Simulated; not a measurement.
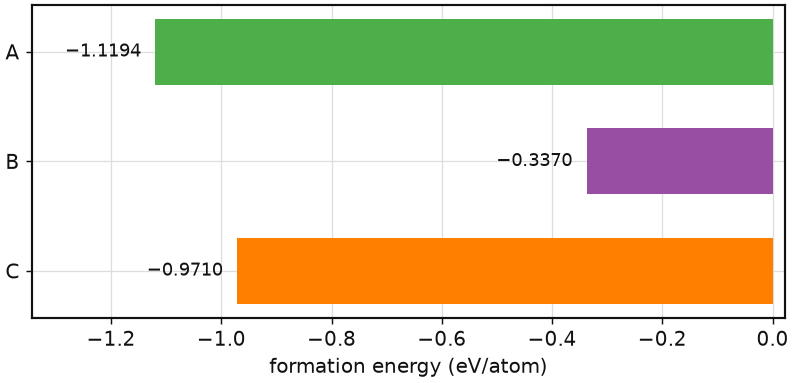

The plot gives the computed formation energies of the crystals made by putting other elements on the sites of W for WS₂, space group R3m (No. 160). The labels are replaced by letters. In alphabetical order the cases are: Mo; Re; Ta.

Cell as given: a = 6.639 Å, b = 6.639 Å, c = 6.639 Å, α = 27.42°, β = 27.42°, γ = 27.42°; 3 atoms.

Computed with an electronic-structure code: elements put in turn on all sites of one element of the given relaxed cell, each crystal relaxed again keeping its symmetry; energy over elements is per atom, over the elements' standard states; plane waves with PAW datasets, Γ-centred k mesh; energies extrapolated to zero smearing. Level: PBEsol, no spin polarisation.

wave cutoff 420 eV.

> Which letter stands for which element in place of W?

A: Ta (−1.12 eV/atom); B: Re (−0.34 eV/atom); C: Mo (−0.97 eV/atom).

Limits of the calculation: no spin polarisation, a magnetic state may lie lower; odd electron count without spin.

Timing: 4 timed runs behind this (PBEsol cell relaxation; inputs of 3 atoms) took 64 s to 4.4 min of wall time each, on one thread of Intel Xeon Platinum 8488C (Sapphire Rapids). The hosts were shared with other jobs. The program was a development build.
